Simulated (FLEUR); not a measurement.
System: Si, space group P6/mmm (No. 191).

Starting cell:
```
CELL_PARAMETERS angstrom
2.62054 0.00000 0.00000
-1.31027 2.26946 0.00000
0.00000 0.00000 2.46635
ATOMIC_POSITIONS crystal
Si 0.00000 0.00000 0.00000
```

Computed with FLEUR MaX-R8.1 (later development tree): all-electron LAPW DFT, no spin polarisation; energies at scaled volumes of the given cell, shape and fractions fixed, counted from the fit's minimum, third-order Birch-Murnaghan fit. Level: r2SCAN.

k mesh 12×12×11; occupations Fermi–Dirac; smearing width 0.05 eV; potentials all electron; program settings basis FLAPW, kmax 4.64 1/bohr.

What does the calculation give for the energy against volume? The volume takes the values 13.79, 14.08, 14.67, 15.25, 15.55 Å³/atom.

A third-order Birch–Murnaghan fit gives V0 = 14.91 Å³/atom, B0 = 114 GPa and B′ = 4.5. The energy is 34.65 meV/atom at volume 13.79 Å³/atom and 8.91 meV/atom at 15.55 Å³/atom; the lowest computed point is at volume 14.67 Å³/atom (1.46 meV/atom), and no other minimum shows.

| volume (Å³/atom) | energy (meV/atom) |
| --- | --- |
| 13.79 | 34.65 |
| 14.08 | 18.20 |
| 14.67 | 1.46 |
| 15.25 | 2.67 |
| 15.55 | 8.91 |

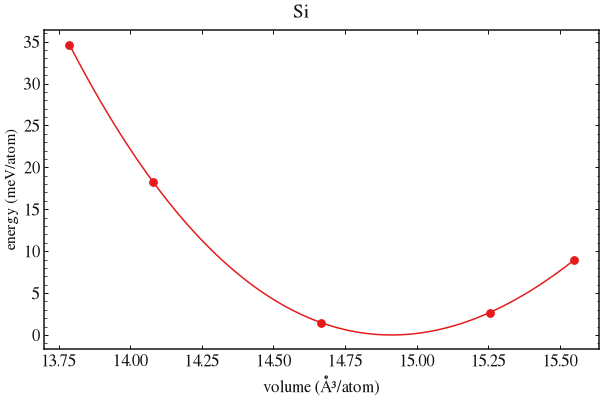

Note: the atomic fractions, and in a volume scan the shape, are frozen while scaling, which makes layered, chain and framework solids too stiff.
